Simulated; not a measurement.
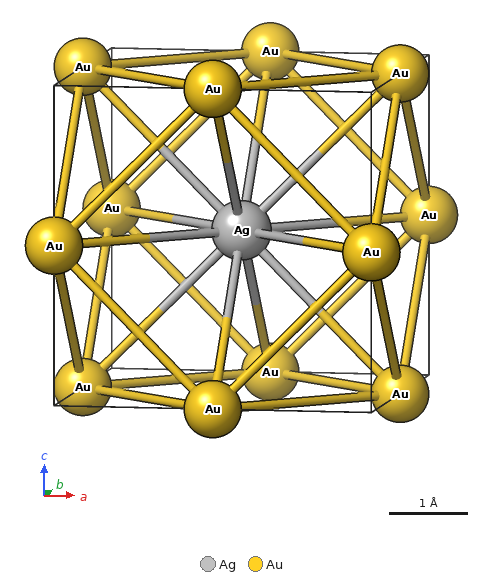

Lattice vibrations of crystalline AgAu$_{3}$, at the zone centre. The picture is a ball-and-stick view of the cell of the calculation, seen slightly off an axis.

Level of theory: DFT PBE, scalar-relativistic, plane waves, PAW. (plane-wave cutoff 420 eV; k-point mesh 10 × 10 × 10; occupations fermi dirac; smearing width 0.15 eV; no spin polarisation)

The frequencies depend somewhat on the k-mesh and the smearing.

> List the optical modes.

The calculation's cell holds 4 atoms, so there are 9 optical modes, in 3 levels. The optical modes span T₂u + 2T₁u. No level is unstable.

```json
{"level": "1", "symmetry": "T₂u", "frequency (cm⁻¹)": "79", "activity": "silent"}
{"level": "2", "symmetry": "T₁u", "frequency (cm⁻¹)": "90", "activity": "infrared-active"}
{"level": "3", "symmetry": "T₁u", "frequency (cm⁻¹)": "143", "activity": "infrared-active"}
```

In this calculation the crystal has no gap, so free carriers would screen its infrared response.

The displacement patterns (one member of each degenerate set):

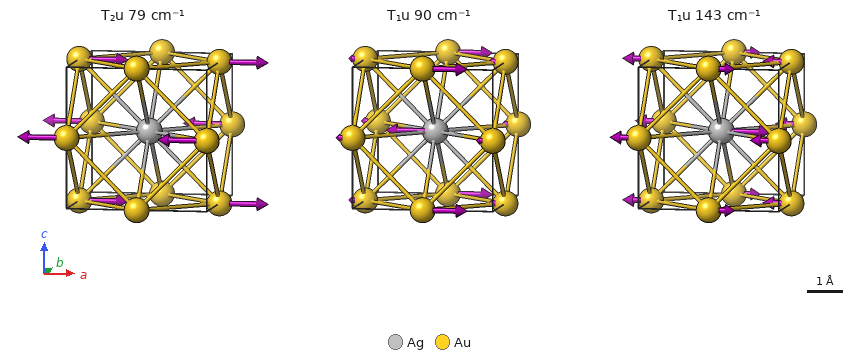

Cost: the PBE phonon run behind this took 12 min on 2 threads of Arm Neoverse V1, with a peak memory of 1.8 GiB. The command was `dft run input.yaml --threads 2 --pin off --max-ram 6144MiB --backend cpu --events-out ev --progress --plain --runs-dir out`. The host was shared, so the time is rough. The program was a development build.
